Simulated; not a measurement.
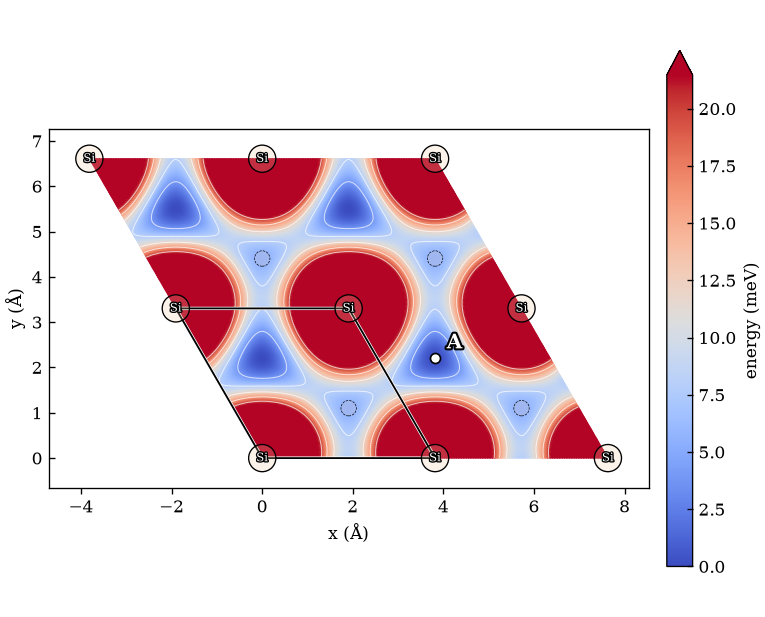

CO on a Si(001) slab cut from the P6_3/mmc phase, its upper half relaxed before the scan (32 atoms of substrate and one adsorbate in a 2 × 2 cell). 
- CO (O end down) is moved over the surface cell at a fixed height above a rigid substrate; the origin of the map has the adsorbate above Si29; the height is held at 3.10 Å.
- Places are given modulo a cell vector. The map is drawn in real space over the plane of the surface.
- Grid: 6 × 6 points; 10 points were computed and 26 follow by symmetry.
- Places are given in fractions of the 1 × 1 surface cell.
- Energies: meV, counted from the lowest grid point.
- At a fixed height the lowest place need not be the adsorption site.
- Theory: DFT PBE+D3(BJ), scalar-relativistic, plane waves, PAW. Settings: cutoff 420 eV, k-mesh 6×6×1, gaussian smearing 0.05 eV, no spin polarisation.

The picture shows a smooth colour map with a few white contour lines, labelled circles for the atoms of the top layer and small ones for the second layer, the outline of one cell of the 2 × 2 shown, one colour for all values above the top of the scale, the point A. Between grid points the surface is interpolated.

Question: Find the lowest pass out of the well at A.

Answer: The easiest path leads from the well at a threefold hollow, (2/6, 4/6) of the cell vectors to the well at a threefold hollow over a second-layer Si atom, (4/6, 2/6) of the cell vectors, about 5.6 meV higher. Its highest point lies about 8.6 meV above the bottom of the first well on the interpolated surface, at about (0.93, 0.47) of the cell vectors. Seen from the upper well the barrier is about 3 meV. This is the barrier on the constrained surface; relaxing the other coordinates would change it.

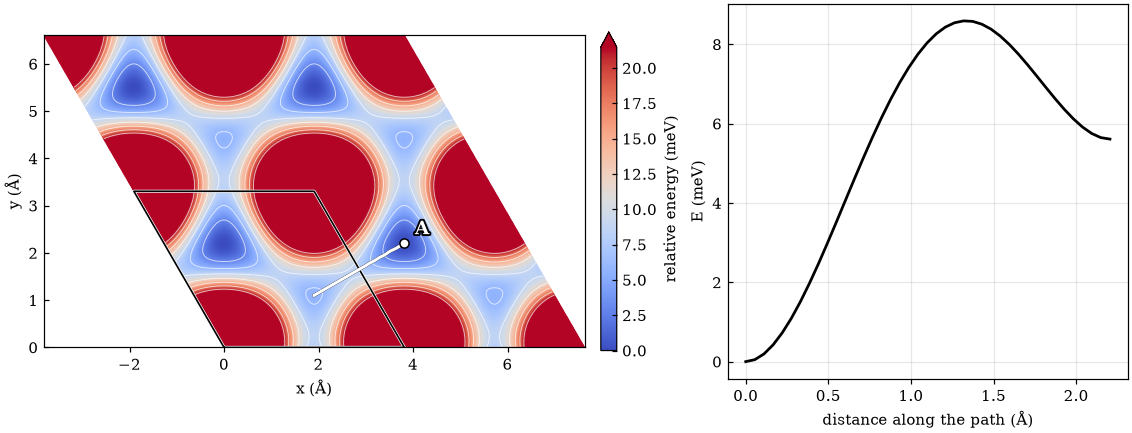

The picture shows a smooth colour map with a few white contour lines, a line along the lowest path, the outline of one cell of the 2 × 2 shown, one colour for all values above the top of the scale, the energy along the path at the right. Between grid points the surface is interpolated.

PAW datasets: the set soft_1.

The run behind this (34 atoms in its input) took 30 min of wall time on 2 threads of Arm Neoverse V2. The command was `dft run input.yaml --threads 2 --pin off --max-ram 6144MiB --backend cpu --events-out ev --progress --plain --runs-dir out`. The host was shared with other jobs. The program was a development build.
